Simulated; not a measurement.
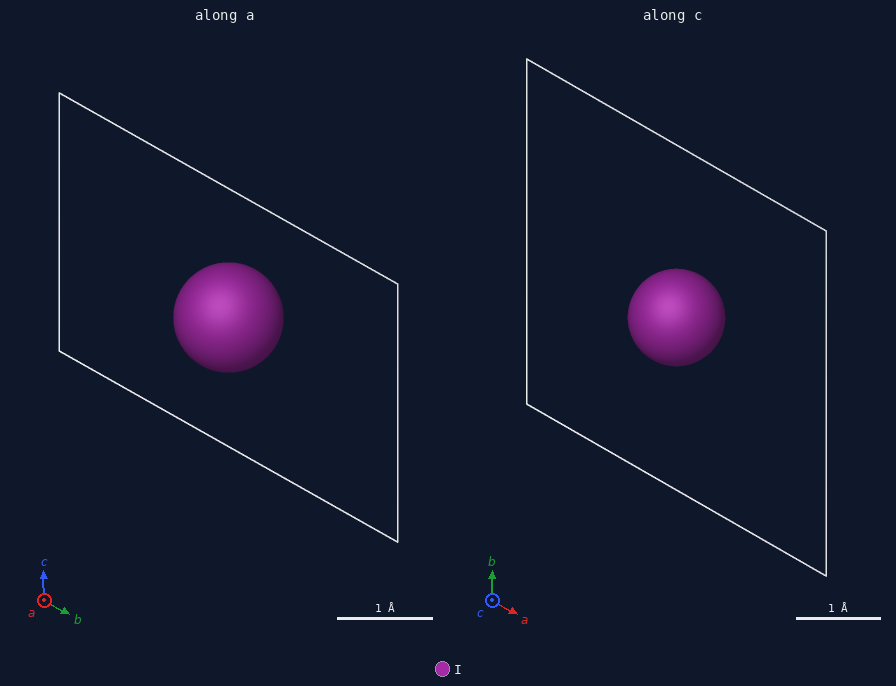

This ball-and-stick model is shown along the a axis and along the c axis. The lines enclose the simulation cell; boundary atoms appear with their images.

Input deck:
```yaml
crystal:
  lattice:
    - [2.5009821176, -3.5560988978, -0.0190122159]
    - [2.5009821176, 3.5560988978, -0.0190122159]
    - [-1.6148499819, 0.0, 2.3777848246]
  atoms:
    - { symbol: I, position: [0.5, 0.5, 0.5] }
basis:
  ecutwfc: 420
kpoints:
  mp_grid: { grid: [12, 12, 18] }
hamiltonian:
  xc: pbesol
scf:
  occupations: { method: gaussian, width: 0.1 }
output:
  forces: true
  stress: true
  eigenvalues: true
```

Level of theory: DFT PBEsol, scalar-relativistic, plane waves, PAW. Settings were a cutoff energy of 420 eV, 12×12×18 k-mesh, Gaussian smearing of 0.1 eV, no spin polarisation.

Does it come out as a metal, or with a gap?

No gap: in this calculation bands cross the Fermi level.

What is the computed pressure?

The computed pressure is 0.4 GPa (compressed: it would expand). The stress isn't hydrostatic: its largest component is 1.9 GPa in size.

Provenance: a structure listed in the Materials Project. The cell was then strained or its atoms displaced on purpose. It was the input of a calculation with the program.

Cost: the PBEsol single point behind this took 14 s on one thread (processor not recorded). The program was a development build.
